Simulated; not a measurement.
A periodic structure is given below.

```
Zn Se
1.0
     4.32690    0.00000    0.00000
     0.00000    4.32690    0.00000
     0.00000    0.00000    5.21262
Zn Se
2 2
Direct
  0.00000 0.00000 0.00000
  0.50000 0.50000 0.50000
  0.50000 0.00000 0.25000
  0.00000 0.50000 0.75000
```

Summarise the structure in words.

Answer. The stoichiometry is ZnSe. It belongs to space group I-4m2 (No. 119) and has a body-centred tetragonal lattice. Atoms per cell: 4 (2 Zn, 2 Se). Around each Zn lie four Se in a distorted tetrahedral arrangement at 2.53 Å. Each Se atom is coordinated by four Zn in a distorted tetrahedral arrangement at 2.53 Å. The bonds build a three-dimensional framework.

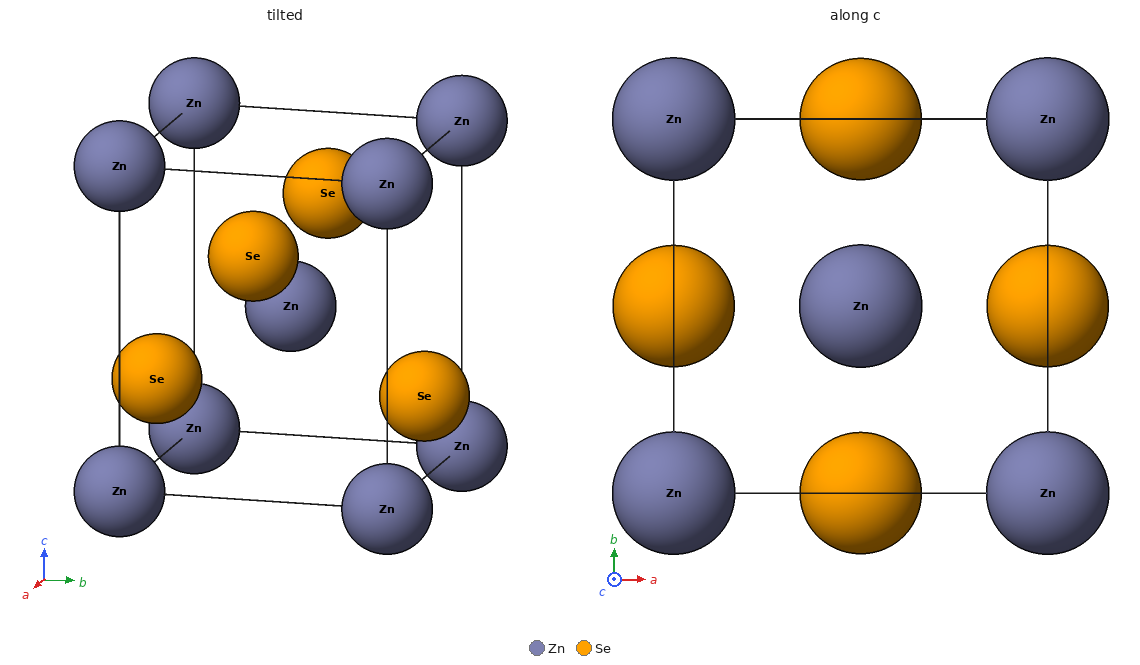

Crystal structure, spheres-only style, seen slightly off an axis and along the c axis. The frame is the conventional unit cell; atoms at its boundary are shown with their periodic copies. Colours: zinc blue, selenium orange.

Its origin is a structure as deposited in the Crystallography Open Database. The cell was then strained or its atoms displaced on purpose. The program was used for an electronic-structure calculation on it.

At this level of theory the run's own cell isn't at rest (stretched, at -4 GPa), so its distances can differ from those at equilibrium, the more so the softer the solid.

Run time: the r2SCAN single point behind this (2 atoms in its input) took 3.9 s of wall time on 2 threads of Intel Xeon 6975P-C (Granite Rapids), with a peak memory of 0.56 GiB. Command: `dft run input.yaml --threads 2 --pin off --max-ram 5120MiB --backend cpu --events-out ev --progress --plain --runs-dir out`. The host was shared, and the program was a development build.
